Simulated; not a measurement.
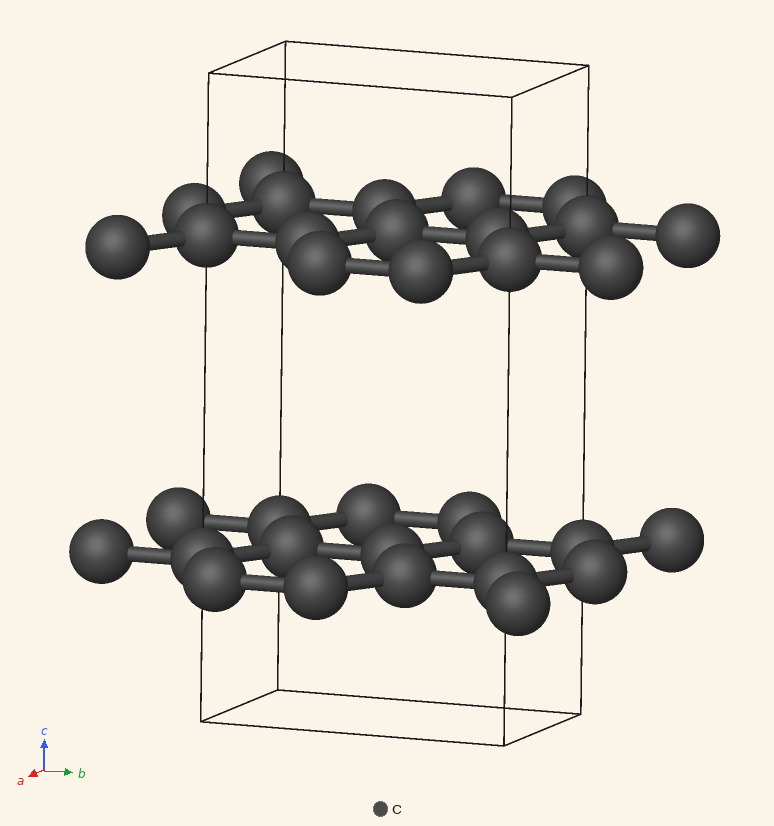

An orthographic ball-and-stick view of the structure, slightly off an axis. The conventional unit cell is drawn as a box. Outside the box, the atoms bonded to those within are drawn.

Unit-cell dimensions: a = 2.47 Å, b = 4.27 Å, c = 8.47 Å, α = 90.00°, β = 91.72°, γ = 90.00°.

The composition is C.

> What are the crystal system and the lattice centring?

Base-centred monoclinic.

> Determine the space group.

C2/c (No. 15), with C on 4e and C on 4e.

> Give the coordination environment of C.

Three C in a trigonal planar arrangement at about 1.4 Å.

> Is the bonded network molecular, chain-like, layered or three-dimensional?

The bonds build C layers parallel to (001).

The structure comes from a structure listed in the Materials Project. The cell was then strained or its atoms displaced on purpose. The atoms were relaxed in a fixed cell with DFT PBE, scalar-relativistic, plane waves, PAW.

The PBE relaxation behind this (4 atoms in its input) took 52 s of wall time on one thread of Arm Neoverse V1, with a peak memory of 0.69 GiB. The host was shared, and the program was a development build.
